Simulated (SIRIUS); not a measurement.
# PbS (P-6m2) in SIRIUS: further runs

One crystal, PbS, is run at these levels: PBEsol; tasks: equation of state.

Program: SIRIUS 7.12.0. These are calculated values, not measurements. Logs are shortened: lines on timing, memory, paths and dates and some standing lists are left out, and cuts for length are marked. The log counts tension as positive stress, the text compression.

## 1. The structure

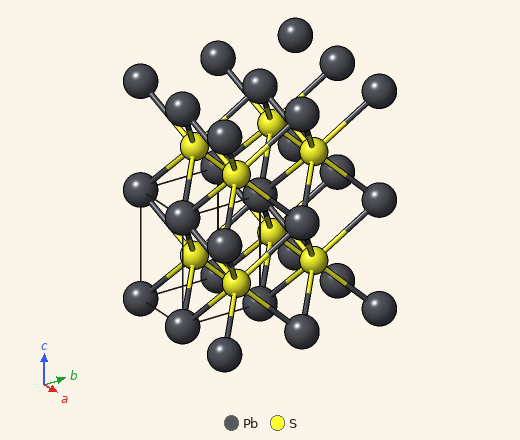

The structure, seen slightly off an axis (lead dark grey, sulfur yellow).

Measurements of this composition are mostly on another form, of space group No. 225.

## 2. Equation of state, PBEsol, 25.79 Å³/atom (volume scaled by 0.94)

sirius.json

```json
{
  "control": {
    "processing_unit": "cpu",
    "std_evp_solver_name": "lapack",
    "gen_evp_solver_name": "lapack",
    "verbosity": 2,
    "print_forces": false,
    "ortho_rf": true,
    "use_second_variation": true,
    "rmt_max": 3.0,
    "num_bands_to_print": 24,
    "save_wf": true
  },
  "parameters": {
    "electronic_structure_method": "full_potential_lapwlo",
    "xc_functionals": ["XC_GGA_X_PBE_SOL", "XC_GGA_C_PBE_SOL"],
    "core_relativity": "dirac",
    "valence_relativity": "iora",
    "num_fv_states": 31,
    "smearing": "fermi_dirac",
    "smearing_width": 0.0018374661,
    "pw_cutoff": 20,
    "gk_cutoff": 3.41,
    "lmax_apw": 11,
    "lmax_rho": 8,
    "lmax_pot": 8,
    "num_mag_dims": 0,
    "auto_rmt": 0,
    "ngridk": [8, 8, 7],
    "shiftk": [0, 0, 0],
    "num_dft_iter": 80,
    "energy_tol": 1e-07,
    "density_tol": 1e-05,
    "use_symmetry": true
  },
  "settings": {"tol_ne": 1e-10},
  "iterative_solver": {"type": "exact"},
  "mixer": {"type": "anderson", "beta": 0.5, "max_history": 8},
  "unit_cell": {
    "lattice_vectors": [[7.5706416682, 0.0, 0.0], [-3.785320834, 6.5563680078, 0.0], [0.0, 0.0, 7.0124633001]],
    "atom_types": ["Pb", "S"],
    "atom_files": {"Pb": "Pb.json", "S": "S.json"},
    "atoms": {"Pb": [[0.0, 0.0, 0.0]], "S": [[0.6666666667, 0.3333333333, 0.5]]}
  }
}
```

Pb.json

```json
{
  "name": "lead",
  "symbol": "Pb",
  "number": 82,
  "mass": 207.2,
  "rmin": 1e-06,
  "rmt": 2.65,
  "nrmt": 800,
  "rinf": 17.22,
  "core": "1s2s2p3s3p3d4s4p4d",
  "valence": [
    {"basis": [{"enu": -0.01, "dme": 0, "n": 0, "auto": 0}, {"enu": -0.01, "dme": 1, "n": 0, "auto": 0}]},
    {"l": 0, "n": 1, "basis": [{"enu": -0.0173, "dme": 0, "n": 0, "auto": 0}]},
    {"l": 1, "n": 2, "basis": [{"enu": 0.09, "dme": 0, "n": 0, "auto": 0}]},
    {"l": 2, "n": 3, "basis": [{"enu": 0.09, "dme": 0, "n": 0, "auto": 0}]},
    {"l": 3, "n": 4, "basis": [{"enu": 0.09, "dme": 0, "n": 0, "auto": 0}]},
    {"l": 4, "n": 5, "basis": [{"enu": 0.09, "dme": 0, "n": 0, "auto": 0}]}
  ],
  "lo": [
    {
      "l": 0,
      "basis": [{"enu": -0.0173, "dme": 0, "n": 0, "auto": 0}, {"enu": -0.0173, "dme": 1, "n": 0, "auto": 0}]
    },
    {
      "l": 0,
      "basis": [{"enu": -5.0561, "dme": 0, "n": 5, "auto": 1}, {"enu": -5.0561, "dme": 1, "n": 5, "auto": 1}]
    },
    {
      "l": 0,
      "basis": [{"enu": -5.0561, "dme": 1, "n": 5, "auto": 1}, {"enu": -0.0173, "dme": 0, "n": 0, "auto": 0}]
    },
    {
      "l": 0,
      "basis": [{"enu": -0.0173, "dme": 0, "n": 0, "auto": 0}, {"enu": 2.261, "dme": 0, "n": 0, "auto": 0}]
    },
    {"l": 1, "basis": [{"enu": 0.09, "dme": 0, "n": 0, "auto": 0}, {"enu": 0.09, "dme": 1, "n": 0, "auto": 0}]},
    {
      "l": 1,
      "basis": [{"enu": -2.9246, "dme": 0, "n": 5, "auto": 1}, {"enu": -2.9246, "dme": 1, "n": 5, "auto": 1}]
    },
    {
      "l": 1,
      "basis": [{"enu": -2.9246, "dme": 1, "n": 5, "auto": 1}, {"enu": 0.09, "dme": 0, "n": 0, "auto": 0}]
    },
    {"l": 1, "basis": [{"enu": 0.09, "dme": 0, "n": 0, "auto": 0}, {"enu": 2.7101, "dme": 0, "n": 0, "auto": 0}]},
    {"l": 2, "basis": [{"enu": 0.09, "dme": 0, "n": 0, "auto": 0}, {"enu": 0.09, "dme": 1, "n": 0, "auto": 0}]},
    {
      "l": 2,
      "basis": [{"enu": -0.5587, "dme": 0, "n": 5, "auto": 1}, {"enu": -0.5587, "dme": 1, "n": 5, "auto": 1}]
    },
    {
      "l": 2,
      "basis": [{"enu": -0.5587, "dme": 1, "n": 5, "auto": 1}, {"enu": 0.09, "dme": 0, "n": 0, "auto": 0}]
    },
    {"l": 2, "basis": [{"enu": 0.09, "dme": 0, "n": 0, "auto": 0}, {"enu": 3.0519, "dme": 0, "n": 0, "auto": 0}]},
    {"l": 3, "basis": [{"enu": 0.09, "dme": 0, "n": 0, "auto": 0}, {"enu": 0.09, "dme": 1, "n": 0, "auto": 0}]},
    {
      "l": 3,
      "basis": [{"enu": -4.6874, "dme": 0, "n": 4, "auto": 1}, {"enu": -4.6874, "dme": 1, "n": 4, "auto": 1}]
    },
    {
      "l": 3,
      "basis": [{"enu": -4.6874, "dme": 1, "n": 4, "auto": 1}, {"enu": 0.09, "dme": 0, "n": 0, "auto": 0}]
    },
    {"l": 3, "basis": [{"enu": 0.09, "dme": 0, "n": 0, "auto": 0}, {"enu": 3.3937, "dme": 0, "n": 0, "auto": 0}]},
    {"l": 4, "basis": [{"enu": 0.09, "dme": 0, "n": 0, "auto": 0}, {"enu": 0.09, "dme": 1, "n": 0, "auto": 0}]},
    {"l": 4, "basis": [{"enu": 0.09, "dme": 0, "n": 0, "auto": 0}, {"enu": 2.8241, "dme": 0, "n": 0, "auto": 0}]}
  ],
  "free_atom": [... radial grid and density of the free atom, the start of the SCF ...]
}
```

S.json

```json
{
  "name": "sulphur",
  "symbol": "S",
  "number": 16,
  "mass": 32.065,
  "rmin": 1e-06,
  "rmt": 2.29,
  "nrmt": 800,
  "rinf": 13.52,
  "core": "1s2s",
  "valence": [
    {"basis": [{"enu": -0.01, "dme": 0, "n": 0, "auto": 0}, {"enu": -0.01, "dme": 1, "n": 0, "auto": 0}]},
    {"l": 0, "n": 1, "basis": [{"enu": -0.0466, "dme": 0, "n": 0, "auto": 0}]},
    {"l": 1, "n": 2, "basis": [{"enu": 0.09, "dme": 0, "n": 0, "auto": 0}]},
    {"l": 2, "n": 3, "basis": [{"enu": 0.09, "dme": 0, "n": 0, "auto": 0}]},
    {"l": 3, "n": 4, "basis": [{"enu": 0.09, "dme": 0, "n": 0, "auto": 0}]}
  ],
  "lo": [
    {
      "l": 0,
      "basis": [{"enu": -0.0466, "dme": 0, "n": 0, "auto": 0}, {"enu": -0.0466, "dme": 1, "n": 0, "auto": 0}]
    },
    {
      "l": 0,
      "basis": [{"enu": -0.0466, "dme": 1, "n": 0, "auto": 0}, {"enu": -0.0466, "dme": 2, "n": 0, "auto": 0}]
    },
    {
      "l": 0,
      "basis": [{"enu": -0.0466, "dme": 0, "n": 0, "auto": 0}, {"enu": 2.2417, "dme": 0, "n": 0, "auto": 0}]
    },
    {"l": 1, "basis": [{"enu": 0.09, "dme": 0, "n": 0, "auto": 0}, {"enu": 0.09, "dme": 1, "n": 0, "auto": 0}]},
    {
      "l": 1,
      "basis": [{"enu": -5.3982, "dme": 0, "n": 2, "auto": 1}, {"enu": -5.3982, "dme": 1, "n": 2, "auto": 1}]
    },
    {
      "l": 1,
      "basis": [{"enu": -5.3982, "dme": 1, "n": 2, "auto": 1}, {"enu": 0.09, "dme": 0, "n": 0, "auto": 0}]
    },
    {"l": 1, "basis": [{"enu": 0.09, "dme": 0, "n": 0, "auto": 0}, {"enu": 3.5987, "dme": 0, "n": 0, "auto": 0}]},
    {"l": 2, "basis": [{"enu": 0.09, "dme": 0, "n": 0, "auto": 0}, {"enu": 0.09, "dme": 1, "n": 0, "auto": 0}]},
    {"l": 2, "basis": [{"enu": 0.09, "dme": 1, "n": 0, "auto": 0}, {"enu": 0.09, "dme": 2, "n": 0, "auto": 0}]},
    {"l": 2, "basis": [{"enu": 0.09, "dme": 0, "n": 0, "auto": 0}, {"enu": 3.0648, "dme": 0, "n": 0, "auto": 0}]},
    {"l": 3, "basis": [{"enu": 0.09, "dme": 0, "n": 0, "auto": 0}, {"enu": 0.09, "dme": 1, "n": 0, "auto": 0}]}
  ],
  "free_atom": [... radial grid and density of the free atom, the start of the SCF ...]
}
```

sirius_start.json

```json
{
  "control": {
    "processing_unit": "cpu",
    "std_evp_solver_name": "lapack",
    "gen_evp_solver_name": "lapack",
    "verbosity": 1,
    "print_forces": false,
    "ortho_rf": true,
    "use_second_variation": true,
    "rmt_max": 3.0,
    "num_bands_to_print": 24,
    "save_wf": false
  },
  "parameters": {
    "electronic_structure_method": "full_potential_lapwlo",
    "xc_functionals": ["XC_LDA_X", "XC_LDA_C_PW"],
    "core_relativity": "dirac",
    "valence_relativity": "iora",
    "num_fv_states": 31,
    "smearing": "fermi_dirac",
    "smearing_width": 0.0055123983,
    "pw_cutoff": 20,
    "gk_cutoff": 2.72,
    "lmax_apw": 11,
    "lmax_rho": 8,
    "lmax_pot": 8,
    "num_mag_dims": 0,
    "auto_rmt": 0,
    "ngridk": [3, 3, 3],
    "shiftk": [0, 0, 0],
    "num_dft_iter": 30,
    "energy_tol": 0.01,
    "density_tol": 0.05,
    "use_symmetry": true
  },
  "settings": {"tol_ne": 1e-10},
  "iterative_solver": {"type": "exact"},
  "mixer": {"type": "anderson", "beta": 0.5, "max_history": 8},
  "unit_cell": {
    "lattice_vectors": [[7.5706416682, 0.0, 0.0], [-3.785320834, 6.5563680078, 0.0], [0.0, 0.0, 7.0124633001]],
    "atom_types": ["Pb", "S"],
    "atom_files": {"Pb": "Pb.json", "S": "S.json"},
    "atoms": {"Pb": [[0.0, 0.0, 0.0]], "S": [[0.6666666667, 0.3333333333, 0.5]]}
  }
}
```

Potentials or basis: all-electron FP-LAPW, apw+lo standard.

Launch:

```console
$ OMP_NUM_THREADS=1 sirius.scf --input=sirius_start.json --output=start.json
$ OMP_NUM_THREADS=1 sirius.scf --input=sirius.json --output=output.json --task=1
```

Output:

```text
[info] SIRIUS version : 7.12.0
[info] number of MPI ranks           : 1
[info] MPI grid                      : 1 1
[info] maximum number of OMP threads : 1
[fft] FFT context for density and potential
[fft] =====================================
[fft]   plane wave cutoff                     : 20
[fft]   grid size                             : 54 54 48   total : 139968
[fft]   grid limits                           : -26 27   -26 27   -23 24
[fft]   number of G-vectors within the cutoff : 47061
[fft]   number of G-shells                    : 2334
[fft] FFT context for coarse grid
[fft] =====================================
[fft]   plane wave cutoff                     : 6.82
[fft]   grid size                             : 20 20 18   total : 7200
[fft]   grid limits                           : -9 10   -9 10   -8 9
[fft]   number of G-vectors within the cutoff : 1869
[fft]   number of G-shells                    : 126
[unit cell] lattice vectors
[unit cell]   a1 :       7.5706416682      0.0000000000      0.0000000000
[unit cell]   a2 :      -3.7853208340      6.5563680078      0.0000000000
[unit cell]   a3 :       0.0000000000      0.0000000000      7.0124633001
[unit cell] reciprocal lattice vectors
[unit cell]   b1 :       0.8299409195      0.4791666132     -0.0000000000
[unit cell]   b2 :       0.0000000000      0.9583332265      0.0000000000
[unit cell]   b3 :       0.0000000000     -0.0000000000      0.8960025940
[unit cell] unit cell volume :       348.07001710 [a.u.^3]
[unit cell] 1/sqrt(omega)    :         0.05360023
[unit cell] MT volume        :       128.25495041 (36.85%)
[unit cell] IT volume        :       219.81506669 (63.15%)
[unit cell] number of atom types : 2
[unit cell] type id : 0 symbol : Pb mt_radius :   2.650000 num_atoms : 1
[unit cell] type id : 1 symbol :  S mt_radius :   2.290000 num_atoms : 1
[unit cell] total number of atoms : 2
[... 402 lines left out ...]
[diagonalize] ik:   36   -5.325184   -5.325184   -5.325100   -4.950586   -4.546228   -4.546227   -4.545948   -4.545948   -4.545939   -4.545923   -4.545923   -2.807047   -2.807044   -2.806014   -0.441349   -0.439766   -0.438725   -0.437756   -0.434936   -0.256697   -0.120676    0.032832    0.078299    0.112242
[diagonalize] ik:   37   -5.325184   -5.325184   -5.325100   -4.950586   -4.546228   -4.546227   -4.545948   -4.545948   -4.545939   -4.545923   -4.545923   -2.807049   -2.807045   -2.806014   -0.442311   -0.439935   -0.438948   -0.437095   -0.434468   -0.248260   -0.100611    0.012094    0.041025    0.103922
[diagonalize] ik:   38   -5.325184   -5.325184   -5.325100   -4.950586   -4.546228   -4.546227   -4.545948   -4.545948   -4.545939   -4.545923   -4.545923   -2.807048   -2.807045   -2.806013   -0.442034   -0.439325   -0.439163   -0.437672   -0.434537   -0.248384   -0.101625    0.019245    0.046688    0.091458
[diagonalize] ik:   39   -5.325184   -5.325184   -5.325100   -4.950586   -4.546228   -4.546227   -4.545948   -4.545948   -4.545939   -4.545924   -4.545923   -2.807050   -2.807047   -2.806015   -0.442293   -0.439483   -0.439022   -0.437645   -0.434467   -0.244753   -0.091325    0.015509    0.031511    0.081587
[generate_core_charge_density] atom class : 0
[generate_core_charge_density]   n,l,k : 1 0 1  energy :       -3231.95402125
[generate_core_charge_density]   n,l,k : 2 0 1  energy :        -577.34162920
[generate_core_charge_density]   n,l,k : 2 1 1  energy :        -554.40813593
[generate_core_charge_density]   n,l,k : 2 1 2  energy :        -473.96524823
[generate_core_charge_density]   n,l,k : 3 0 1  energy :        -138.33226979
[generate_core_charge_density]   n,l,k : 3 1 1  energy :        -127.99214542
[generate_core_charge_density]   n,l,k : 3 1 2  energy :        -110.04349108
[generate_core_charge_density]   n,l,k : 3 2 2  energy :         -93.06128546
[generate_core_charge_density]   n,l,k : 3 2 3  energy :         -89.24120959
[generate_core_charge_density]   n,l,k : 4 0 1  energy :         -31.05441345
[generate_core_charge_density]   n,l,k : 4 1 1  energy :         -26.58200225
[... 29 lines left out ...]
[find] valence_eval_sum               :    -126.67290006
[find] core_eval_sum                  :  -13041.84860037
[find] kinetic energy                 :   24751.87329189
[find] enuc                           :  -26972.98969808
[find] <rho|V^{XC}>                   :    -539.29546434
[find] <rho|E^{XC}>                   :    -409.58283585
[find] <mag|B^{XC}>                   :       0.00000000
[find] <rho|V^{H}>                    :  -37381.09932797
[find] smearing (-TS)                 :      -0.00008770
[find] SCF correction                 :       0.00005856
[find] Total energy                   :  -21321.24884748 (Ha),  -42642.49769495 (Ry)
[find] Free energy (E-TS)             :  -21321.24893518 (Ha),  -42642.49787036 (Ry)
[find] band gap (eV)                  :       0.00000000
[find] Efermi                         :       0.18001909
[find] iteration : 7, RMS (target) : 2.0773e-06 (1.0000e-05) , energy difference (target) : 3.5670e-08 (1.0000e-07)
[find] converged after 8 SCF iterations!
[find] Charges and magnetic moments
[find] --------------------------------------------------------------------------------
[find] atom      charge    core leakage
[find] --------------------------------------------------------------------------------
[find]    0   79.900369    8.207038e-10
[find]    1   14.694972    3.043271e-06
[find] total core leakage    : 3.04409203e-06
[find] interstitial charge   : 3.404653
[find] total charge          : 97.999994
[find] Energy
[find] --------------------------------------------------------------------------------
[find] valence_eval_sum               :    -126.67290006
[find] core_eval_sum                  :  -13041.84860037
[find] kinetic energy                 :   24751.87329189
[find] enuc                           :  -26972.98969808
[find] <rho|V^{XC}>                   :    -539.29546434
[find] <rho|E^{XC}>                   :    -409.58283585
[find] <mag|B^{XC}>                   :       0.00000000
[find] <rho|V^{H}>                    :  -37381.09932797
[find] smearing (-TS)                 :      -0.00008770
[find] SCF correction                 :       0.00005856
[find] Total energy                   :  -21321.24884748 (Ha),  -42642.49769495 (Ry)
[find] Free energy (E-TS)             :  -21321.24893518 (Ha),  -42642.49787036 (Ry)
[find] band gap (eV)                  :       0.00000000
[find] Efermi                         :       0.18001909
```

Wall time 76 s (1 thread of Arm Neoverse V2, shared host); peak memory 0.55 GiB.

Results:

```yaml
Free_energy: -580180.7400 eV
Band_gap_on_the_k_mesh: none (metal or under the smearing width)
All_electrons_inside_the_program's_atomic_spheres: Pb 79.90; S 14.69 (radii Pb 2.65, S 2.29 bohr)
```

(Part 1 of 4 ends here.)
